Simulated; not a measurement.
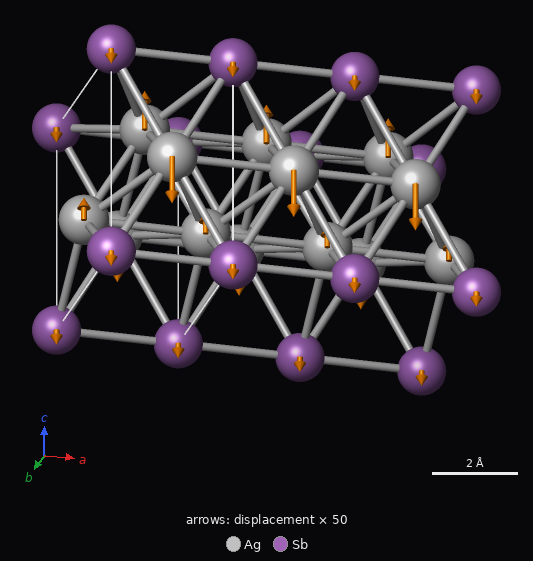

A relaxation of a crystal of Ag$_{3}$Sb (set up in Pmm2). The starting structure is drawn; orange arrows show the displacements (the part carried along by the change of the cell is left out), 50 times their true length.

The picture is a ball-and-stick view of the cell of the calculation, repeated 3 × 1 × 1 with one cell outlined, seen from a free direction.

All numbers below come from DFT PBEsol, scalar-relativistic, plane waves, PAW.

Input
```yaml
crystal:
  lattice:
    - [2.99, 0.0, 0.0]
    - [0.0, 4.82, 0.0]
    - [0.0, 0.0, 5.225]
  atoms:
    - { symbol: Ag, position: [0.5, 0.0, 0.5] }
    - { symbol: Ag, position: [0.0, 0.5, 0.35] }
    - { symbol: Ag, position: [0.5, 0.5, 0.83] }
    - { symbol: Sb, position: [0.0, 0.0, 0.0] }
basis:
  ecutwfc: 420
kpoints:
  mp_grid: { grid: [14, 10, 8] }
hamiltonian:
  xc: pbesol
scf:
  occupations: { method: gaussian, width: 0.1 }
output:
  forces: true
  stress: true
  eigenvalues: true
  write_density: true
  write_potential: true
  elf: true
  volumetric_format: npy
relax:
  adjacent_minimum: "off"
  f_tol: 0.005
  max_steps: 80
  cell: { stress_tol: 0.05 }
```

Run as
```bash
dft run input.yaml --threads 1 --pin off --max-ram 2560MiB --backend cpu --events-out ev --progress --plain --runs-dir out
```

Which element moves most?

Answer. Silver: up to 0.024 Å, against 0.008 Å for antimony.

What did the optimiser do to the structure, and how much energy did it gain?

Answer. Ag1 moves most relative to the cell: 0.024 Å along −c. Largest moves by element: Ag 0.024 Å, Sb 0.008 Å. The volume changes by +0.2 %, with a 2.990 → 3.226 Å (+7.9 %), b 4.820 → 4.668 Å (−3.2 %), c 5.225 → 5.009 Å (−4.1 %). Among the contacts that change: Ag1–Ag1 2.990 → 3.226 Å, Sb4–Sb4 2.990 → 3.226 Å, Ag2–Sb4 3.025 → 2.931 Å, Ag1–Ag3 2.963 → 2.886 Å. The space group stays Pmm2 (No. 25). Over 7 accepted moves (8 points after the start) the energy falls by 58.8 meV per cell of the calculation. The largest force component goes from 0.23 to 0.0022 eV/Å. Pressure: 0.24 GPa at the start and 0.00 GPa at the end. At 1 point the geometry stayed and the basis and grid were re-selected for the new cell (energy shift of 0.1 meV per cell of the calculation at most each time). The run took 11 min on 1 thread of Arm Neoverse V2 (shared host), peak memory 0.77 GiB.
